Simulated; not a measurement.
Input

```
crystal:
  lattice:
    - [-1.38636625, 1.98220299, 4.153262805]
    - [1.38636625, -1.98220299, 4.153262805]
    - [1.38636625, 1.98220299, -4.153262805]
  atoms:
    - { symbol: Pt, position: [0.6632247, 0.6632247, 0.0] }
    - { symbol: Pt, position: [0.3367753, 0.3367753, 0.0] }
    - { symbol: W, position: [0.0, 0.0, 0.0] }
basis:
  ecutwfc: 420
  fft_grid_basis: typed
kpoints:
  mp_grid: { grid: [14, 14, 14] }
hamiltonian:
  xc: pbe
scf:
  occupations: { method: gaussian, width: 0.05 }
  n_extra_bands: 6
output:
  forces: true
  stress: false
  eigenvalues: true
  bader: false
  write_density: false
  volumetric_format: npy
  band_densities:
    - { e_range: [-0.25, 0.25] }
    - { e_range: [-1.2, 0.0] }
    - { e_range: [0.0, 1.2] }
    - { e_range: [-10.53, -7.01] }
    - { e_range: [-7.01, -3.5] }
  dos:
    e_range: [-30, 8]
    de: 0.02
    method: { smearing: { sigma: 0.03, scheme: gaussian } }
    projected: { site_lists: { Pt: [Pt], W: [W] } }
checkpoint:
  read: start.run
  write: ck
  compress: false
  write_wavefunctions: false
  write_every: 100000
```

Launched as:

```sh
dft run input.yaml --threads 1 --pin off --max-ram 2560MiB --backend cpu --events-out ev --progress --plain --runs-dir out
```

The picture shows the conventional cell (a = 2.77 Å, b = 3.96 Å, c = 8.31 Å, α = 90.00°, β = 90.00°, γ = 90.00°).

Space group Immm; the calculation finds a residual pressure of about 5 GPa at this fixed cell. Spin-orbit coupling, left out here, splits and shifts the levels of such heavy elements, by tenths of an eV up to several eV. The cell comes from a database of computed structures, not from a measurement.

Computed with DFT PBE, scalar-relativistic, plane waves, PAW.

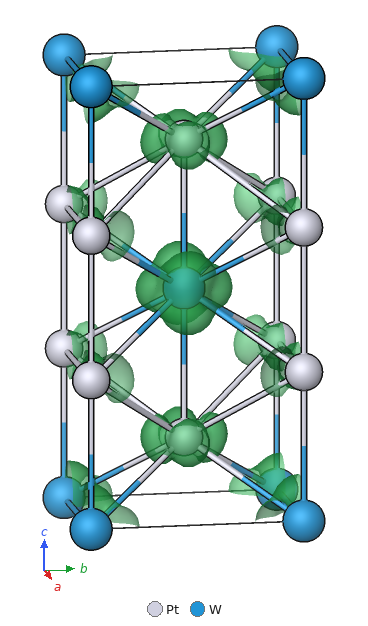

Pt2W. Density of the Kohn–Sham states from −0.25 to +0.25 eV about the Fermi level (the states at the Fermi level), scaled to one electron a cell: green surface at 0.06 1/Å³, in the conventional cell seen slightly off an axis.

Core electrons are frozen (PAW), so the fields are smoothed inside the atomic spheres.

What is the character of these states?

Projected on a minimal set of atomic orbitals (Löwdin), they are W 5d (50 %) and Pt 5d (40 %).
In space (atomic cells sized by Bader volumes) the density divides as Pt about 60 % and W about 40 %.
It nearly vanishes midway along the shortest Pt–Pt contact.

The run took 26 s on 1 thread of Arm Neoverse V1 (shared host), peak memory 0.66 GiB.
